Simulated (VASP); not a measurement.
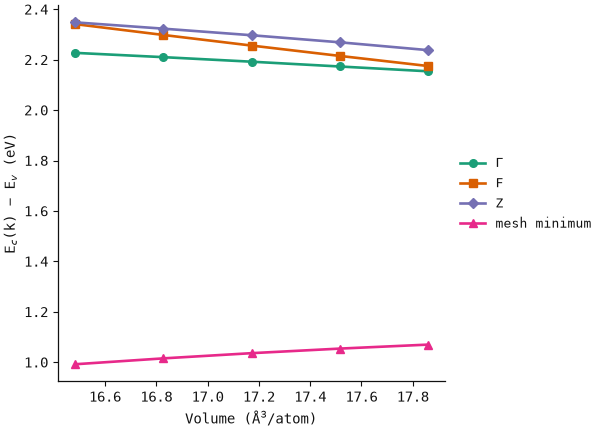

Lowest conduction level at each named k point, counted from the valence-band top at Z, and the lowest one over the whole k mesh (the mesh minimum, which lies off these points). In reduced coordinates of the cell that was run, F is (0.5, 0.5, 0) and Z is (0.5, 0.5, 0.5).

System: WS2, space group R3m, 3 atoms in the primitive cell. The cell is scaled at fixed shape and fractional positions. At 17.17 Å³/atom, a = 3.133 Å, c = 18.180 Å (hexagonal axes). Computed with VASP 6.6.1: LDA, VASP PAW LDA potentials, release 64 (W_sv, S), no spin polarisation, no spin-orbit coupling, 8×8×8 k mesh, 520 eV cutoff, Gaussian smearing of 0.02 eV.

**How does each level move from 16.48 Å³/atom to 17.86 Å³/atom?**

Γ falls by 0.08 eV, F falls by 0.16 eV, Z falls by 0.11 eV and the mesh minimum rises by 0.08 eV.

**What are the deformation potentials dE/d ln V?**

Straight lines against ln V have slopes of −0.9 eV at Γ, −2.1 eV at F, −1.4 eV at Z and +1.0 eV at the mesh minimum.

The values:
| volume | Γ (eV) | F (eV) | Z (eV) | mesh minimum (eV) | pressure (GPa) |
| --- | --- | --- | --- | --- | --- |
| 16.48 Å³/atom | 2.23 | 2.34 | 2.35 | 0.99 | 8.0 |
| 16.83 Å³/atom | 2.21 | 2.30 | 2.32 | 1.02 | 3.8 |
| 17.17 Å³/atom | 2.19 | 2.26 | 2.30 | 1.04 | 0.0 |
| 17.51 Å³/atom | 2.17 | 2.21 | 2.27 | 1.05 | −3.4 |
| 17.86 Å³/atom | 2.15 | 2.18 | 2.24 | 1.07 | −6.5 |

Spin-orbit coupling is left out, which matters for W. LDA, GGA and most meta-GGA functionals understate gaps.

Time and hardware: 5 timed runs behind this (LDA equation of state; inputs of 3 atoms) needed 2.5 to 3 min of wall time each (median 2.6 min), on one MPI rank of Intel Xeon Platinum 8488C (Sapphire Rapids). Launch command: `mpirun -np 1 vasp_std > vasp.out`. The hosts were shared with other jobs.
